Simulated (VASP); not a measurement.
Run report: Si3N4, geometry relaxation (part 3 of 3)

Continued. System: Si3N4 (I-43d, 14 atoms in the cell). Method: Kohn-Sham DFT of a periodic cell, PBE with D3(BJ), VASP PAW PBE potentials, recommended, no spin polarisation (VASP 6.6.1); cutoff 600 eV, 4×4×4 k-mesh, Gaussian smearing of 0.02 eV. The structure derives from an entry of the Crystallography Open Database.

Geometry of the input (Å; fractional positions):
```
-3.2374  3.2374  3.2374
3.2374  -3.2374  3.2374
3.2374  3.2374  -3.2374
Si 0.2500  0.1250  0.8750
Si 0.8750  0.2500  0.1250
Si 0.7500  0.3750  0.6250
Si 0.6250  0.7500  0.3750
Si 0.1250  0.8750  0.2500
Si 0.3750  0.6250  0.7500
N  0.5628  0.5628  0.5628
N  0.4372  0.5000  0.0000
N  0.5000  0.0000  0.9372
N  0.0000  0.4372  0.5000
N  0.9372  0.5000  -0.0000
N  0.0628  0.0628  0.0628
N  0.0000  0.9372  0.5000
N  0.5000  -0.0000  0.4372
```

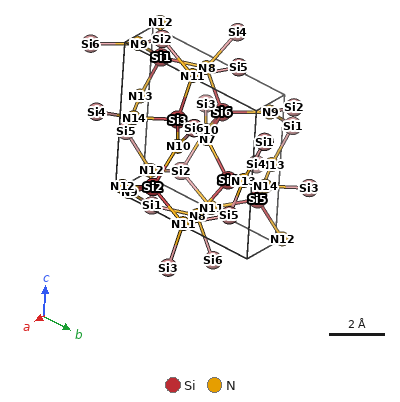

The geometry at step 2 of the log (ball-and-stick view of the cell of the calculation, seen slightly off an axis; neighbours outside the cell are drawn fainter; atoms are numbered from 1 in the order of the input).

## Parts of OUTCAR, continued
```
 k-point     2 :       0.2500    0.0000    0.0000
  band No.  band energies     occupation
      1     -10.1257      2.00000
      2      -8.0947      2.00000
      3      -7.6626      2.00000
      4      -7.6418      2.00000
      5      -7.0931      2.00000
      6      -7.0218      2.00000
      7      -6.8618      2.00000
      8      -6.3233      2.00000
      9      -1.5317      2.00000
     10      -1.4577      2.00000
     11      -0.5986      2.00000
     12      -0.4879      2.00000
     13      -0.2122      2.00000
     14       1.4770      2.00000
     15       1.9986      2.00000
     16       2.2823      2.00000
     17       2.9930      2.00000
     18       3.0251      2.00000
     19       3.3506      2.00000
     20       3.5396      2.00000
     21       3.8619      2.00000
     22       3.9673      2.00000
     23       4.2182      2.00000
     24       4.6566      2.00000
     25       4.8391      2.00000
     26       5.7391      2.00000
     27       5.8160      2.00000
     28       6.0258      2.00000
     29       6.9313      2.00000
     30       7.2840      2.00000
     31       7.7529      2.00000
     32       7.7618      2.00000
     33      12.0943      0.00000
     34      12.2224      0.00000
     35      13.0398      0.00000
     36      13.4338      0.00000
     37      13.5317      0.00000
     38      13.6953      0.00000
     39      14.4980      0.00000
     40      14.5531      0.00000

 k-point     3 :       0.5000    0.0000    0.0000
  band No.  band energies     occupation
      1      -9.2592      2.00000
      2      -9.2592      2.00000
      3      -7.7604      2.00000
      4      -7.7604      2.00000
      5      -7.0840      2.00000
      6      -7.0840      2.00000
      7      -6.5459      2.00000
      8      -6.5459      2.00000
      9      -0.8895      2.00000
     10      -0.8895      2.00000
     11      -0.2841      2.00000
     12      -0.2841      2.00000
     13       1.4439      2.00000
     14       1.4439      2.00000
     15       1.6286      2.00000
     16       1.6286      2.00000
     17       2.4642      2.00000
     18       2.4642      2.00000
     19       3.1123      2.00000
     20       3.1123      2.00000
     21       3.4685      2.00000
     22       3.4685      2.00000
     23       4.7134      2.00000
     24       4.7134      2.00000
     25       5.0034      2.00000
     26       5.0034      2.00000
     27       5.8343      2.00000
     28       5.8343      2.00000
     29       6.5538      2.00000
     30       6.5538      2.00000
     31       7.8286      2.00000
     32       7.8286      2.00000
     33      12.8626      0.00000
     34      12.8626      0.00000
     35      13.8848      0.00000
     36      13.8848      0.00000
     37      14.2487      0.00000
     38      14.2487      0.00000
     39      15.0433      0.00000
     40      15.0433      0.00000

 k-point     4 :       0.2500    0.2500    0.0000
  band No.  band energies     occupation
      1      -9.5372      2.00000
      2      -8.5296      2.00000
      3      -8.4716      2.00000
      4      -7.7828      2.00000
      5      -6.9378      2.00000
      6      -6.8371      2.00000
      7      -6.6757      2.00000
      8      -6.5029      2.00000
      9      -1.0735      2.00000
     10      -0.9104      2.00000
     11      -0.2783      2.00000
     12       0.2686      2.00000
     13       0.6309      2.00000
     14       1.4085      2.00000
     15       1.5235      2.00000
     16       2.2009      2.00000
     17       2.3770      2.00000
     18       2.5360      2.00000
     19       2.8241      2.00000
     20       3.3628      2.00000
     21       3.6867      2.00000
     22       3.7750      2.00000
     23       4.2135      2.00000
     24       4.5378      2.00000
     25       4.7770      2.00000
     26       5.5353      2.00000
     27       5.6235      2.00000
     28       5.9538      2.00000
     29       6.3731      2.00000
     30       7.1312      2.00000
     31       7.3862      2.00000
     32       7.8266      2.00000
     33      12.6846      0.00000
     34      12.8126      0.00000
     35      13.9538      0.00000
     36      14.1955      0.00000
     37      14.3209      0.00000
     38      14.4948      0.00000
     39      14.7092      0.00000
     40      15.1432      0.00000

 k-point     5 :       0.2500    0.2500    0.2500
  band No.  band energies     occupation
      1      -8.7439      2.00000
      2      -8.7439      2.00000
      3      -8.7439      2.00000
      4      -8.7439      2.00000
      5      -6.5488      2.00000
      6      -6.5488      2.00000
      7      -6.5488      2.00000
      8      -6.5488      2.00000
      9      -1.0594      2.00000
     10      -1.0594      2.00000
     11       0.6956      2.00000
     12       0.6956      2.00000
     13       0.6956      2.00000
     14       0.6956      2.00000
     15       1.1500      2.00000
     16       1.1500      2.00000
     17       2.8415      2.00000
     18       2.8415      2.00000
     19       2.8415      2.00000
     20       2.8415      2.00000
     21       3.8586      2.00000
     22       3.8586      2.00000
     23       4.2736      2.00000
     24       4.2736      2.00000
     25       5.3635      2.00000
     26       5.3635      2.00000
     27       5.3635      2.00000
     28       5.3635      2.00000
     29       7.2863      2.00000
     30       7.2863      2.00000
     31       7.2863      2.00000
     32       7.2863      2.00000
     33      13.6799      0.00000
     34      13.6799      0.00000
     35      14.5217      0.00000
     36      14.5217      0.00000
     37      14.5217      0.00000
     38      14.5217      0.00000
     39      14.6844      0.00000
     40      14.6844      0.00000

 k-point     6 :      -0.2500    0.2500    0.2500
  band No.  band energies     occupation
      1      -9.8246      2.00000
      2      -7.9802      2.00000
      3      -7.8937      2.00000
      4      -7.8937      2.00000
      5      -7.6401      2.00000
      6      -6.7484      2.00000
      7      -6.7484      2.00000
      8      -6.5981      2.00000
      9      -1.2832      2.00000
     10      -0.5265      2.00000
     11      -0.5151      2.00000
     12       0.0985      2.00000
     13       0.0985      2.00000
     14       1.3382      2.00000
     15       2.2544      2.00000
     16       2.2544      2.00000
     17       2.8796      2.00000
     18       3.0399      2.00000
     19       3.0653      2.00000
     20       3.0653      2.00000
     21       3.2777      2.00000
     22       3.7224      2.00000
     23       4.3803      2.00000
     24       4.3803      2.00000
     25       4.5285      2.00000
     26       5.6808      2.00000
     27       5.6808      2.00000
     28       6.1058      2.00000
     29       6.7026      2.00000
     30       7.0023      2.00000
     31       7.4192      2.00000
     32       7.4192      2.00000
     33      11.9661      0.00000
     34      12.2562      0.00000
     35      13.6225      0.00000
     36      13.6225      0.00000
     37      14.0952      0.00000
     38      14.6466      0.00000
     39      15.2188      0.00000
     40      15.2821      0.00000

 k-point     7 :       0.5000    0.5000    0.2500
  band No.  band energies     occupation
      1      -8.9811      2.00000
      2      -8.9811      2.00000
      3      -8.0339      2.00000
      4      -8.0339      2.00000
      5      -7.2569      2.00000
      6      -7.2569      2.00000
      7      -6.6168      2.00000
      8      -6.6168      2.00000
      9      -0.4645      2.00000
     10      -0.4645      2.00000
     11       0.2376      2.00000
     12       0.2376      2.00000
     13       1.4272      2.00000
     14       1.4272      2.00000
     15       1.7235      2.00000
     16       1.7235      2.00000
     17       2.4920      2.00000
     18       2.4920      2.00000
     19       2.8348      2.00000
     20       2.8348      2.00000
     21       3.4583      2.00000
     22       3.4583      2.00000
     23       3.9925      2.00000
     24       3.9925      2.00000
     25       5.3083      2.00000
     26       5.3083      2.00000
     27       5.7855      2.00000
     28       5.7855      2.00000
     29       6.3905      2.00000
     30       6.3905      2.00000
     31       7.3100      2.00000
     32       7.3100      2.00000
     33      12.6609      0.00000
     34      12.6609      0.00000
     35      13.8541      0.00000
     36      13.8541      0.00000
     37      14.4337      0.00000
     38      14.4337      0.00000
     39      15.2996      0.00000
     40      15.2996      0.00000

 k-point     8 :       0.5000    0.5000    0.5000
  band No.  band energies     occupation
      1      -8.2138      2.00000
      2      -8.2138      2.00000
      3      -8.2138      2.00000
      4      -8.2138      2.00000
      5      -8.2138      2.00000
      6      -8.2138      2.00000
      7      -6.4570      2.00000
      8      -6.4570      2.00000
      9       0.6650      2.00000
     10       0.6650      2.00000
     11       0.6650      2.00000
     12       0.6650      2.00000
     13       0.6650      2.00000
     14       0.6650      2.00000
     15       2.3188      2.00000
     16       2.3188      2.00000
     17       2.3188      2.00000
     18       2.3188      2.00000
     19       2.3188      2.00000
     20       2.3188      2.00000
     21       3.4427      2.00000
     22       3.4427      2.00000
     23       3.4427      2.00000
     24       3.4427      2.00000
     25       5.9021      2.00000
     26       5.9021      2.00000
     27       5.9021      2.00000
     28       5.9021      2.00000
     29       5.9021      2.00000
     30       5.9021      2.00000
     31       6.6345      2.00000
     32       6.6345      2.00000
     33      13.3061      0.00000
     34      13.3061      0.00000
     35      13.3061      0.00000
     36      13.3061      0.00000
     37      13.3061      0.00000
     38      13.3061      0.00000
     39      16.5193      0.00000
     40      16.5193      0.00000

------------------------ aborting loop because EDIFF is reached ----------------------------------------

 Edisp (eV)   -3.94286

 E8    (eV) :    -1.4101

  FORCE on cell =-STRESS in cart. coord.  units (eV):
  Direction    XX          YY          ZZ          XY          YZ          ZX
  --------------------------------------------------------------------------------------
  -------------------------------------------------------------------------------------
  Total       0.00149     0.00149     0.00149     0.00000     0.00000     0.00000
  in kB       0.01776     0.01776     0.01776     0.00000     0.00000     0.00000
  external pressure =        0.02 kB  Pullay stress =        0.00 kB

 VOLUME and BASIS-vectors are now :
 -----------------------------------------------------------------------------
  energy-cutoff  :      600.00
  volume of cell :      134.04
      direct lattice vectors                 reciprocal lattice vectors
    -3.223987995  3.223987995  3.223987995     0.000000000  0.155087426  0.155087426
     3.223987995 -3.223987995  3.223987995     0.155087426  0.000000000  0.155087426
     3.223987995  3.223987995 -3.223987995     0.155087426  0.155087426  0.000000000

 POSITION                                       TOTAL-FORCE (eV/Angst)
 -----------------------------------------------------------------------------------
      2.41799      3.22399     -1.61199         0.000000     -0.000000      0.000000
     -1.61199      2.41799      3.22399         0.000000     -0.000000      0.000000
      0.80600      3.22399      1.61199         0.000000     -0.000000      0.000000
      1.61199      0.80600      3.22399         0.000000     -0.000000      0.000000
      3.22399     -1.61199      2.41799         0.000000     -0.000000      0.000000
      3.22399      1.61199      0.80600         0.000000     -0.000000      0.000000
      1.81003      1.81003      1.81003        -0.001977     -0.001977     -0.001977
      0.19804     -0.19804      3.02595        -0.001977      0.001977      0.001977
      1.41396      4.63795     -1.41396         0.001977      0.001977     -0.001977
      3.02595      0.19804     -0.19804         0.001977     -0.001977      0.001977
     -1.41396      1.41396      4.63795        -0.001977      0.001977      0.001977
      0.19804      0.19804      0.19804        -0.001977     -0.001977     -0.001977
      4.63795     -1.41396      1.41396         0.001977     -0.001977      0.001977
     -0.19804      3.02595      0.19804         0.001977      0.001977     -0.001977
 -----------------------------------------------------------------------------------
    total drift:                               -0.000000     -0.000000     -0.000000

  FREE ENERGIE OF THE ION-ELECTRON SYSTEM (eV)
  ---------------------------------------------------
  free  energy   TOTEN  =      -117.0690250288 eV

  energy  without entropy=     -117.0690250288  energy(sigma->0) =     -117.06902503

 reached required accuracy - stopping structural energy minimisation
```

## CONTCAR
```
Si3N4
   1.00000000000000
    -3.2239879952986836    3.2239879952986836    3.2239879952986836
     3.2239879952986836   -3.2239879952986836    3.2239879952986836
     3.2239879952986836    3.2239879952986836   -3.2239879952986836
  Si              N
     6     8
Direct
     0.2500000000000000    0.1250000000000000    0.8750000000000000
     0.8750000000000000    0.2500000000000000    0.1250000000000000
     0.7500000000000000    0.3750000000000000    0.6250000000000000
     0.6250000000000000    0.7500000000000000    0.3750000000000000
     0.1250000000000000    0.8750000000000000    0.2500000000000000
     0.3750000000000000    0.6250000000000000    0.7500000000000000
     0.5614260833239153    0.5614260833239153    0.5614260833239153
     0.4385739166760846    0.5000000000000000    0.0000000000000000
     0.5000000000000000    0.0000000000000000    0.9385739166760847
     0.0000000000000000    0.4385739166760846    0.5000000000000000
     0.9385739166760847    0.5000000000000000    0.0000000000000000
     0.0614260833239154    0.0614260833239154    0.0614260833239154
     0.0000000000000000    0.9385739166760847    0.5000000000000000
     0.5000000000000000    0.0000000000000000    0.4385739166760846

  0.00000000E+00  0.00000000E+00  0.00000000E+00
  0.00000000E+00  0.00000000E+00  0.00000000E+00
  0.00000000E+00  0.00000000E+00  0.00000000E+00
  0.00000000E+00  0.00000000E+00  0.00000000E+00
  0.00000000E+00  0.00000000E+00  0.00000000E+00
  0.00000000E+00  0.00000000E+00  0.00000000E+00
  0.00000000E+00  0.00000000E+00  0.00000000E+00
  0.00000000E+00  0.00000000E+00  0.00000000E+00
  0.00000000E+00  0.00000000E+00  0.00000000E+00
  0.00000000E+00  0.00000000E+00  0.00000000E+00
  0.00000000E+00  0.00000000E+00  0.00000000E+00
  0.00000000E+00  0.00000000E+00  0.00000000E+00
  0.00000000E+00  0.00000000E+00  0.00000000E+00
  0.00000000E+00  0.00000000E+00  0.00000000E+00
```

## Trajectory as extended XYZ (Å, eV, eV/Å), 5 frames, from step=0 to step=4
```
14
Lattice="-3.2374 3.2374 3.2374 3.2374 -3.2374 3.2374 3.2374 3.2374 -3.2374" Properties=species:S:1:pos:R:3:forces:R:3 step=0 energy=-117.05196
Si    2.4280    3.2374   -1.6187    0.0000   0.0000   0.0000
Si   -1.6187    2.4280    3.2374    0.0000   0.0000   0.0000
Si    0.8093    3.2374    1.6187    0.0000   0.0000   0.0000
Si    1.6187    0.8093    3.2374    0.0000   0.0000   0.0000
Si    3.2374   -1.6187    2.4280    0.0000   0.0000   0.0000
Si    3.2374    1.6187    0.8093    0.0000   0.0000   0.0000
N     1.8220    1.8220    1.8220   -0.0088  -0.0088  -0.0088
N     0.2033   -0.2033    3.0340   -0.0088   0.0088   0.0088
N     1.4154    4.6527   -1.4154    0.0088   0.0088  -0.0088
N     3.0340    0.2033   -0.2033    0.0088  -0.0088   0.0088
N    -1.4154    1.4154    4.6527   -0.0088   0.0088   0.0088
N     0.2033    0.2033    0.2033   -0.0088  -0.0088  -0.0088
N     4.6527   -1.4154    1.4154    0.0088  -0.0088   0.0088
N    -0.2033    3.0340    0.2033    0.0088   0.0088  -0.0088
14
Lattice="-3.2080 3.2080 3.2080 3.2080 -3.2080 3.2080 3.2080 3.2080 -3.2080" Properties=species:S:1:pos:R:3:forces:R:3 step=1 energy=-117.04001
Si    2.4060    3.2080   -1.6040    0.0000   0.0000   0.0000
Si   -1.6040    2.4060    3.2080    0.0000   0.0000   0.0000
Si    0.8020    3.2080    1.6040    0.0000   0.0000   0.0000
Si    1.6040    0.8020    3.2080    0.0000   0.0000   0.0000
Si    3.2080   -1.6040    2.4060    0.0000   0.0000   0.0000
Si    3.2080    1.6040    0.8020    0.0000   0.0000   0.0000
N     1.8050    1.8050    1.8050   -0.0466  -0.0466  -0.0466
N     0.2010   -0.2010    3.0069   -0.0466   0.0466   0.0466
N     1.4029    4.6109   -1.4029    0.0466   0.0466  -0.0466
N    -0.2010    3.4090    3.0069    0.0466  -0.0466   0.0466
N    -1.4029    1.4029    4.6109   -0.0466   0.0466   0.0466
N     0.2010    0.2010    0.2010   -0.0466  -0.0466  -0.0466
N     4.6109   -1.4029    1.4029    0.0466  -0.0466   0.0466
N     3.0069   -0.2010    3.4090    0.0466   0.0466  -0.0466
14
Lattice="-3.2246 3.2246 3.2246 3.2246 -3.2246 3.2246 3.2246 3.2246 -3.2246" Properties=species:S:1:pos:R:3:forces:R:3 step=2 energy=-117.06765
Si    2.4185    3.2246   -1.6123    0.0000   0.0000   0.0000
Si   -1.6123    2.4185    3.2246    0.0000   0.0000   0.0000
Si    0.8062    3.2246    1.6123    0.0000   0.0000   0.0000
Si    1.6123    0.8062    3.2246    0.0000   0.0000   0.0000
Si    3.2246   -1.6123    2.4185    0.0000   0.0000   0.0000
Si    3.2246    1.6123    0.8062    0.0000   0.0000   0.0000
N     1.8147    1.8147    1.8147   -0.0247  -0.0247  -0.0247
N     0.2023   -0.2023    3.0223   -0.0247   0.0247   0.0247
N     1.4100    4.6346   -1.4100    0.0247   0.0247  -0.0247
N     3.0223    0.2023   -0.2023    0.0247  -0.0247   0.0247
N    -1.4100    1.4100    4.6346   -0.0247   0.0247   0.0247
N     0.2023    0.2023    0.2023   -0.0247  -0.0247  -0.0247
N     4.6346   -1.4100    1.4100    0.0247  -0.0247   0.0247
N    -0.2023    3.0223    0.2023    0.0247   0.0247  -0.0247
14
Lattice="-3.2245 3.2245 3.2245 3.2245 -3.2245 3.2245 3.2245 3.2245 -3.2245" Properties=species:S:1:pos:R:3:forces:R:3 step=3 energy=-117.06821
Si    2.4184    3.2245   -1.6122    0.0000   0.0000   0.0000
Si   -1.6122    2.4184    3.2245    0.0000   0.0000   0.0000
Si    0.8061    3.2245    1.6122    0.0000   0.0000   0.0000
Si    1.6122    0.8061    3.2245    0.0000   0.0000   0.0000
Si    3.2245   -1.6122    2.4184    0.0000   0.0000   0.0000
Si    3.2245    1.6122    0.8061    0.0000   0.0000   0.0000
N     1.8135    1.8135    1.8135   -0.0189  -0.0189  -0.0189
N     0.2013   -0.2013    3.0232   -0.0189   0.0189   0.0189
N     1.4110    4.6355   -1.4110    0.0189   0.0189  -0.0189
N    -0.2013    3.4257    3.0232    0.0189  -0.0189   0.0189
N    -1.4110    1.4110    4.6355   -0.0189   0.0189   0.0189
N     0.2013    0.2013    0.2013   -0.0189  -0.0189  -0.0189
N     4.6355   -1.4110    1.4110    0.0189  -0.0189   0.0189
N     3.0232   -0.2013    3.4257    0.0189   0.0189  -0.0189
14
Lattice="-3.2240 3.2240 3.2240 3.2240 -3.2240 3.2240 3.2240 3.2240 -3.2240" Properties=species:S:1:pos:R:3:forces:R:3 step=4 energy=-117.06903
Si    2.4180    3.2240   -1.6120    0.0000   0.0000   0.0000
Si   -1.6120    2.4180    3.2240    0.0000   0.0000   0.0000
Si    0.8060    3.2240    1.6120    0.0000   0.0000   0.0000
Si    1.6120    0.8060    3.2240    0.0000   0.0000   0.0000
Si    3.2240   -1.6120    2.4180    0.0000   0.0000   0.0000
Si    3.2240    1.6120    0.8060    0.0000   0.0000   0.0000
N     1.8100    1.8100    1.8100   -0.0020  -0.0020  -0.0020
N     0.1980   -0.1980    3.0260   -0.0020   0.0020   0.0020
N     1.4140    4.6379   -1.4140    0.0020   0.0020  -0.0020
N     3.0260    0.1980   -0.1980    0.0020  -0.0020   0.0020
N    -1.4140    1.4140    4.6379   -0.0020   0.0020   0.0020
N     0.1980    0.1980    0.1980   -0.0020  -0.0020  -0.0020
N     4.6379   -1.4140    1.4140    0.0020  -0.0020   0.0020
N    -0.1980    3.0260    0.1980    0.0020   0.0020  -0.0020
```

The PBE+D3(BJ) cell relaxation behind this (14 atoms in its input) took 1.7 min of wall time on one MPI rank of Intel Xeon 6975P-C (Granite Rapids). The command was `mpirun -np 1 vasp_std > vasp.out`. The host was shared, so the time is rough.
